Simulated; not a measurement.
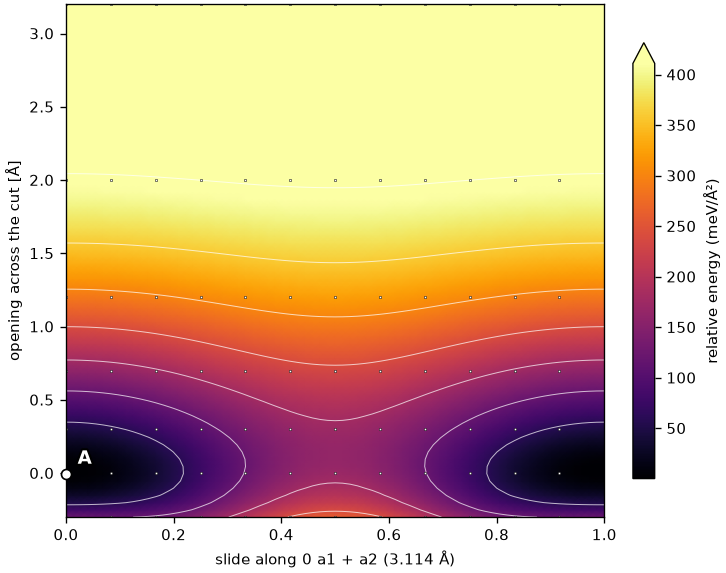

AlN (P6_3mc, No. 186; 8 atoms in the cell). Rigid slide and opening across a plane, one cut a cell; the plane is (0 0 1) of the conventional cell, and the faces at the cut hold Al and N. The first coordinate is: slide along 0 a1 + a2 (3.114 Å); the second: opening across the cut. Nothing is relaxed (rigid halves). The grid has 12 × 7 points; 49 points were computed and 35 follow by symmetry. Points are written as (first, second). Energies are in meV/Å², from the lowest grid point. The band gap closes in part of the range. All numbers below come from an electronic-structure code, DFT PBEsol, scalar-relativistic, plane waves, PAW. Settings: cutoff 520 eV, k-mesh 8×8×3 in the order of the run's cell vectors, gaussian smearing 0.05 eV, no spin polarisation.

The picture shows a smooth colour map with a few white contour lines, dots at the grid points, one colour for all values above the top of the scale, the point A. Between grid points the surface is interpolated.

### Find the lowest pass out of the well at A.

The easiest path leads from the well at (0.000, 0.0 Å) to its copy one period on. Its highest point lies about 164 meV/Å² above the bottom of the first well on the interpolated surface, at about (0.50, 0.1 Å). The start is the relaxed structure and all else is held, so a fully relaxed path at this level can only be lower.

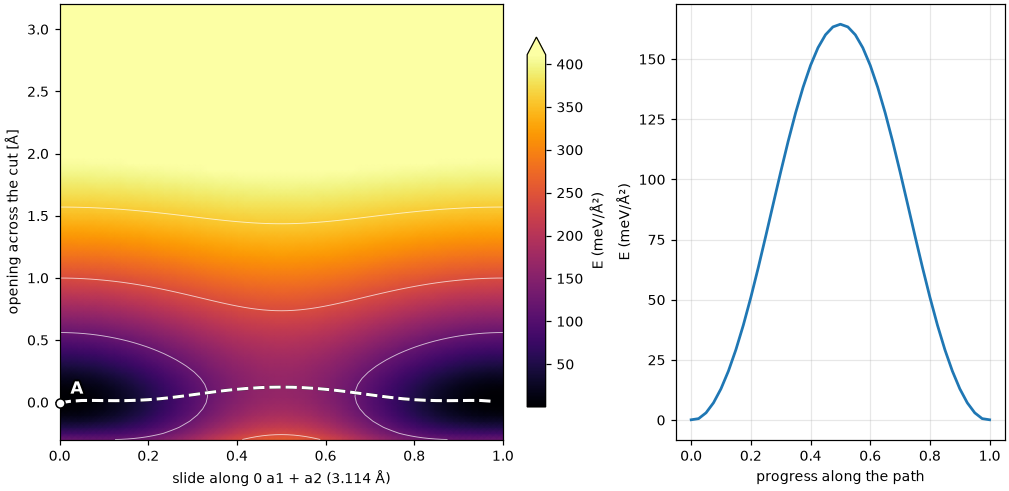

The picture shows a smooth colour map with a few white contour lines, a line along the lowest path, one colour for all values above the top of the scale, the energy along the path at the right. Between grid points the surface is interpolated.

Run time: the run behind this (8 atoms in its input) took 5.9 min of wall time on 2 threads of Intel Xeon 6975P-C (Granite Rapids). Command: `dft run input.yaml --threads 2 --pin off --max-ram 4096MiB --backend cpu --events-out ev --progress --plain --runs-dir out`. The host was shared, and the program was a development build.
